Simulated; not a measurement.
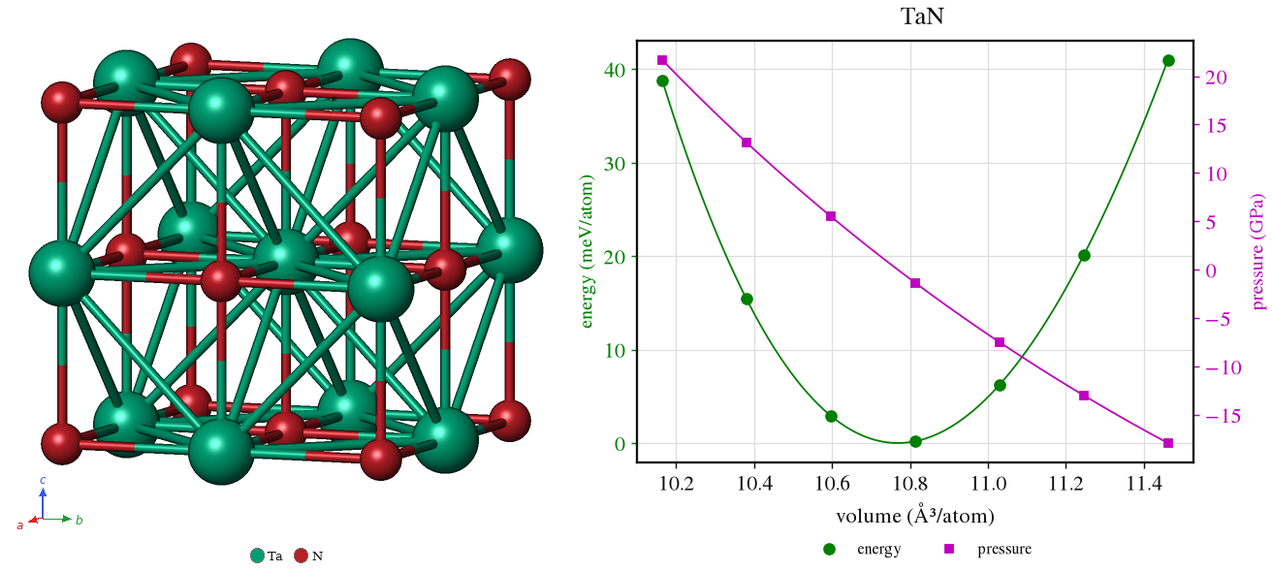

The picture above shows the energy and pressure against volume for TaN, space group Fm-3m (No. 225). The conventional cell is drawn beside the plot.

Starting cell:
```
Ta N
1.0
     0.00000    2.21132    2.21132
     2.21132    0.00000    2.21132
     2.21132    2.21132    0.00000
Ta N
1 1
Direct
  0.50000 0.50000 0.50000
  0.00000 0.00000 0.00000
```

Method: plane-wave DFT, no spin polarisation; energies at scaled volumes of the given cell, shape and fractions fixed, counted from the fit's minimum, third-order Birch-Murnaghan fit. Level: PBE.

- k mesh: 10×10×10
- occupations: Fermi–Dirac
- smearing width: 0.05 eV
- potentials: built-in PAW
- wave cutoff: 420 eV
- density cutoff: 1680 eV

> What equilibrium volume and bulk modulus follow from the curve?

A third-order Birch–Murnaghan fit gives V0 = 10.77 Å³/atom, B0 = 330 GPa and B′ = 4.5.

> Read off the course of the pressure.

It falls from 21.66 GPa at volume 10.16 Å³/atom to −17.90 GPa at 11.46 Å³/atom, and changes sign near 10.77 Å³/atom.

The computed values:

| volume (Å³/atom) | energy (meV/atom) | pressure (GPa) |
| --- | --- | --- |
| 10.16 | 38.79 | 21.66 |
| 10.38 | 15.42 | 13.14 |
| 10.60 | 2.91 | 5.51 |
| 10.81 | 0.16 | −1.34 |
| 11.03 | 6.22 | −7.47 |
| 11.25 | 20.09 | −12.97 |
| 11.46 | 40.97 | −17.90 |

Cost: the PBE equation of state behind this (2 atoms in its input) took 6.9 s of wall time on 2 threads of Arm Neoverse V1. The host was shared, and the program was a development build.
